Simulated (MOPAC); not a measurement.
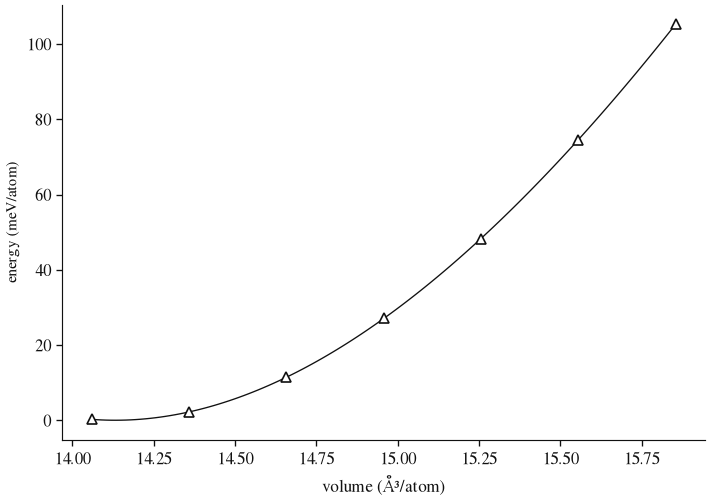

How it was computed, with MOPAC 23.2.5: tight-binding or semiempirical theory, no spin polarisation; energies at scaled volumes of the given cell, shape and fractions fixed, counted from the fit's minimum, third-order Birch-Murnaghan fit. Level: PM7.

- k mesh: 1×1×1
- potentials: the method's own minimal valence basis
- program settings: supercell 2,2,3

Cell as given: a = 5.063 Å, b = 5.063 Å, c = 5.063 Å, α = 121.42°, β = 121.42°, γ = 87.56°; 6 atoms.

**Figure.** Energy against volume for SiO₂, space group I-42d (No. 122).

A third-order Birch–Murnaghan fit gives V0 = 14.13 Å³/atom, B0 = 201 GPa and B′ = 4.8. The energy rises from 0 meV/atom at volume 14.06 Å³/atom to 105 meV/atom at 15.85 Å³/atom.

Limits of the calculation: gamma point supercell; the atomic fractions, and in a volume scan the shape, are frozen while scaling, which makes layered, chain and framework solids too stiff.

Run times: 8 timed runs behind this needed 5.9 to 43 s of wall time each (median 6.1 s), on one thread of Arm Neoverse V1. Launch command: `mopac SiO2.mop`. The hosts were shared with other jobs.
